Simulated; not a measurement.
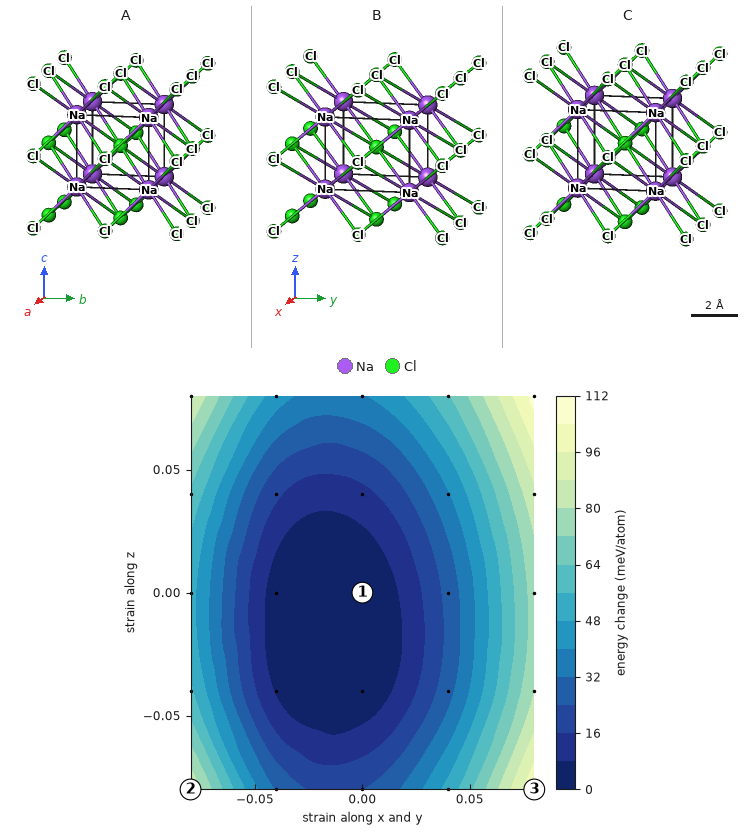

A scan of solid NaCl (Pm-3m): the cell is strained equally along x and y and separately along z, with the atoms kept at their fractional coordinates. x, y and z are the Cartesian axes of the input. The map is interpolated between the computed points (dots). The frames are shuffled; each belongs to one numbered point. The picture is a ball-and-stick view of the cell of the calculation, seen slightly off an axis.

Method: DFT PBEsol, scalar-relativistic, plane waves, PAW. (plane-wave cutoff 420 eV; k-point mesh 6 × 6 × 6; occupations gaussian; smearing width 0.05 eV; no spin polarisation). Energies (free energies at the smearing named) are counted from the cell as listed in its source, which wasn't relaxed.

Question: Which frame belongs to which numbered point?

Answer: Point 1 is frame C, at (0.000, 0.000) and 0.0 meV/atom; 2 is frame A, at (−0.080, −0.080) and 86.5 meV/atom; 3 is frame B, at (0.080, −0.080) and 102.8 meV/atom. In pairs of (strain along x and y; strain along z): the lowest computed point lies at (0.000, 0.000) (0.0 meV/atom), the highest at (0.080, 0.080) (107.2 meV/atom).  Over the ranges scanned the energy rises more along the first axis, the in-plane strain. The pressure runs from −4.2 GPa at (0.080, 0.080) to 9.4 GPa at (−0.080, −0.080).

Time and hardware: 25 of the runs behind this (PBEsol single point; inputs of 2 atoms) took 1.1 to 2.3 s of wall time each (median 1.6 s), on one thread (processor not recorded). Launch command: `dft run input.yaml --threads 1 --pin off --max-ram 1228MiB --backend cpu --events-out ev --progress --plain --runs-dir out`. The program was a development build.
